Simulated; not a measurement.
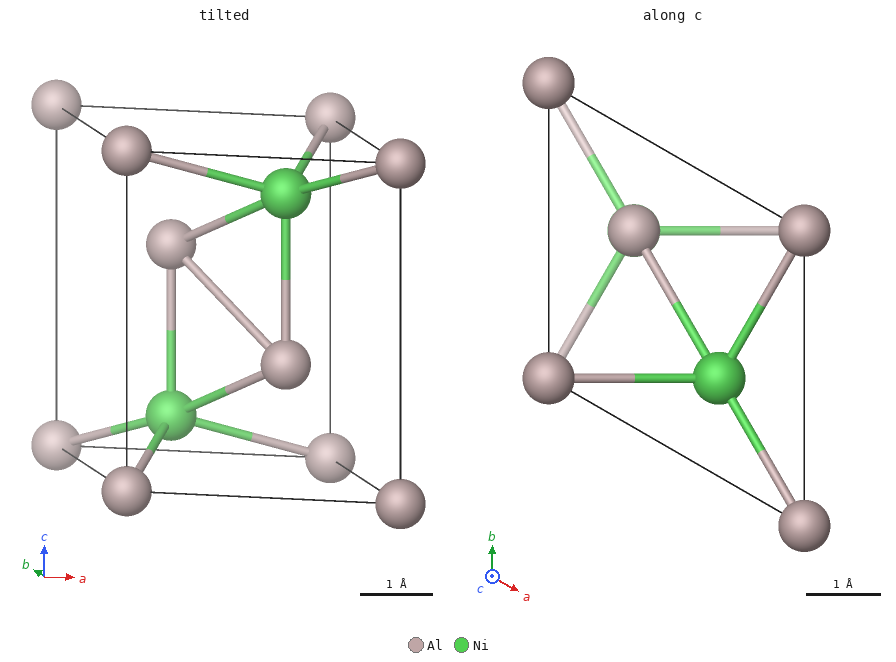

View slightly off an axis and along the c axis, drawn as a ball-and-stick model. The frame is the conventional unit cell; atoms at its boundary are shown with their periodic copies. Cell: a = 4.00 Å, b = 4.00 Å, c = 4.86 Å, α = 90.00°, β = 90.00°, γ = 120.00°.

The structure was taken from a structure listed in the Materials Project. Earlier steps of the study may have refined or changed the cell and positions. The program was used for an electronic-structure calculation on it.

State composition, symmetry and coordination.

Answer. The formula is Al3Ni2. Its lattice is primitive hexagonal, its space group P-3m1 (No. 164). Atoms per cell: 5 (3 Al, 2 Ni). The numbers of neighbours within bonding distance are Al 6 to 8 (mean 7.3) and Ni 11.

All computed values are from the program, DFT PBEsol, scalar-relativistic, plane waves, PAW. Settings: plane waves to 420 eV, a 12×12×8 mesh of k-points, Gaussian smearing of 0.1 eV, no spin polarisation (a spin-restricted run, not always the ground state).

How large a gap does the method give, if there is one?

Answer. No gap: in this calculation bands cross the Fermi level.

What are the atomic charges by Bader's partition?

Answer. Al +1.57 to +1.71 e; Ni -2.42 e.

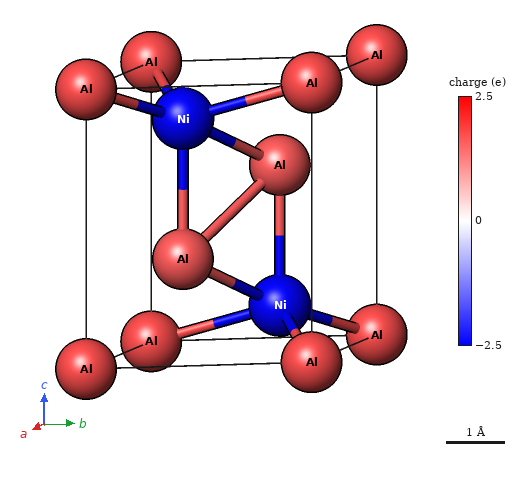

The atoms coloured by those charges. The run's cell of 5 atoms is drawn.

Is this an equilibrium geometry for the method given?

Answer. Yes. All forces vanish to within 0.01 eV/Å. The pressure is 0.0 GPa, close to zero.

Cost: the PBEsol single point behind this (5 atoms in its input) took 1.9 min on one thread of Arm Neoverse V2, with a peak memory of 0.72 GiB. Command: `dft run input.yaml --threads 1 --pin off --max-ram 2560MiB --backend cpu --events-out ev --progress --plain --runs-dir out`. The host was shared with other jobs. The program was a development build.
